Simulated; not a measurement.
Input file:

```
crystal:
  lattice:
    - [3.9734935795, 0.0, 0.0]
    - [-1.9867467898, 3.4411463816, 0.0]
    - [0.0, 0.0, 23.1334678595]
  atoms:
    - { symbol: Te, position: [0.6666666667, 0.3333333333, 0.1945233645] }
    - { symbol: Pt, position: [0.0, 0.0, 0.2554034268] }
    - { symbol: Te, position: [0.3333333333, 0.6666666667, 0.3162834891] }
    - { symbol: Te, position: [0.5, 1.0, 0.4645535203] }
    - { symbol: Pt, position: [1.1666666667, 1.3333333333, 0.5254335826] }
    - { symbol: Te, position: [0.8333333333, 0.6666666667, 0.5863136449] }
basis:
  ecutwfc: 420
kpoints:
  mp_grid: { grid: [9, 9, 1] }
hamiltonian:
  xc: pbe
  pseudopotentials: { kind: paw, paw: { folder: soft_1 } }
  dispersion: d3bj
scf:
  occupations: { method: gaussian, width: 0.05 }
output:
  forces: true
  eigenvalues: true
  write_density: true
  write_potential: true
  elf: true
  volumetric_format: npy
efield:
  axis: 3
  dipole_correction: true
  ramp_width: 0.04
```

Run with:

```sh
dft run input.yaml --threads 2 --pin off --max-ram 6144MiB --backend cpu --events-out ev --progress --plain --runs-dir out
```

PAW files of the earlier set (soft_1).

Theory: DFT PBE+D3(BJ), scalar-relativistic, plane waves, PAW.

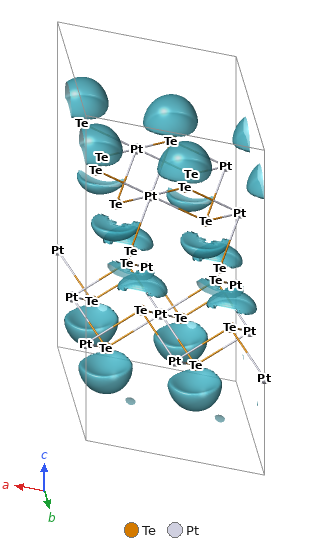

Te₂Pt (slab). Isosurface of the ELF at 0.7 (cyan), seen at an oblique angle. Core shells and regions of very low density are left out. Sticks mark near contacts.

Question: Identify the bonds, lone pairs and shells in this picture.

Answer: The surface consists of four lobes on Te, pointing away from the bonds (lone pairs), counted in one cell of 6 atoms. Counts are for one cell; the picture repeats the cell along the surface. Along the contacts the grid gives the following. Te–Pt (2.69 Å): the ELF is about 0.55 at the midpoint.

Timing: the PBE+D3(BJ) single point behind this (6 atoms in its input) needed 55 s of wall time on 2 threads of Arm Neoverse N1, with a peak memory of 0.72 GiB. The host was shared with other jobs. The program was a development build.
